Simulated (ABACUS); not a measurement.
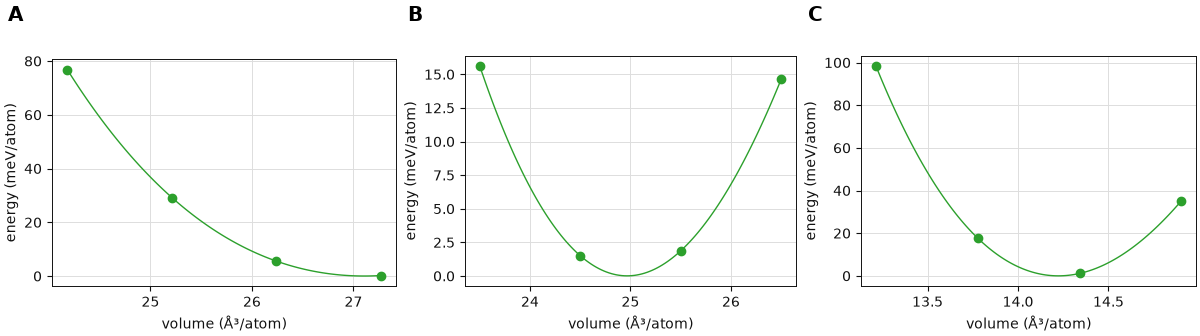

Each panel shows the energy against volume for one of these solids: Ir, Fm-3m (No. 225); Sc, P6_3/mmc (No. 194); SnSe₂, P-3m1 (No. 164).

Calculation (ABACUS 3.10.1): DFT in plane waves or numerical atomic orbitals with pseudopotentials, no spin polarisation; energies at scaled volumes of the given cell, shape and fractions fixed, counted from the fit's minimum, third-order Birch-Murnaghan fit. Level: rSCAN.

> Match the panels to the solids.

A is SnSe₂ (energy from 0.18 meV/atom to 76.77 meV/atom, V0 27.11 Å³/atom, B0 59.4 GPa); B is Sc (energy from 1.49 meV/atom to 15.60 meV/atom, V0 24.97 Å³/atom, B0 53.8 GPa); C is Ir (energy from 1.13 meV/atom to 98.24 meV/atom, V0 14.22 Å³/atom, B0 381 GPa).

For Ir, limits of the calculation: coarse k mesh.

For Sc, limits of the calculation: coarse k mesh; the atomic fractions, and in a volume scan the shape, are frozen while scaling, which makes layered, chain and framework solids too stiff.

For SnSe₂, limits of the calculation: the atomic fractions, and in a volume scan the shape, are frozen while scaling, which makes layered, chain and framework solids too stiff.

Run times: 14 of the runs behind this (rSCAN equation of state) needed 7.5 s to 2.3 min of wall time each (median 26 s), on 4 MPI ranks of Intel Xeon Platinum 8259CL (Skylake/Cascade Lake) or Intel Xeon Platinum 8488C (Sapphire Rapids). Launch command of the longest: `OMP_NUM_THREADS=1 mpirun -np 4 abacus > log`. The hosts were shared with other jobs, which can slow a run.
